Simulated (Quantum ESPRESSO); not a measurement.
```
CELL_PARAMETERS angstrom
5.16600 0.00000 0.00000
0.00000 5.16600 0.00000
0.00000 0.00000 5.16600
ATOMIC_POSITIONS crystal
Sc 0.50000 0.00000 0.00000
Sc 0.00000 0.50000 0.00000
Sc 0.00000 0.00000 0.50000
Sc 0.50000 0.50000 0.50000
S 0.00000 0.00000 0.00000
S 0.50000 0.50000 0.00000
S 0.50000 0.00000 0.50000
S 0.00000 0.50000 0.50000
```

Space group Fm-3m.

These are results of Kohn-Sham DFT of a periodic cell, PBE0, SG15 PBE 1.2 in Quantum ESPRESSO 7.5, not measurements.

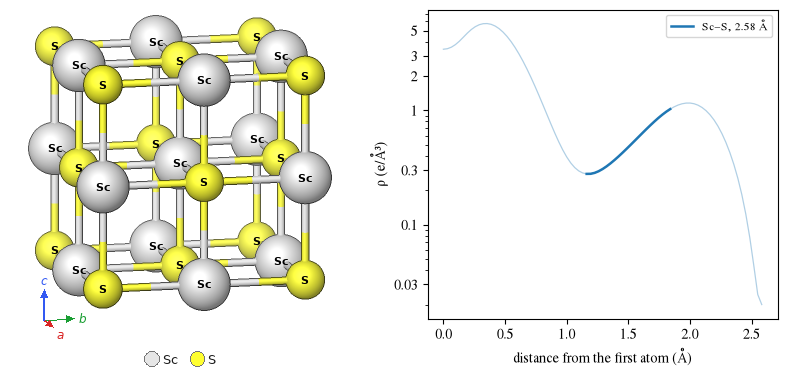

ScS. Valence charge density (pseudo) along straight lines between neighbouring atoms. Thin, pale parts lie inside the atomic spheres. The structure is drawn too.

In a pseudopotential calculation such maps are meaningful between the atoms, not at the nuclei.

### What can be read from the curves?

Sc–S (2.58 Å): ρ at the midpoint is about 0.31 e/Å³.

The PBE0 single point behind this (2 atoms in its input) took 11 min on 2 MPI ranks of Arm Neoverse V2. The host was shared with other jobs.
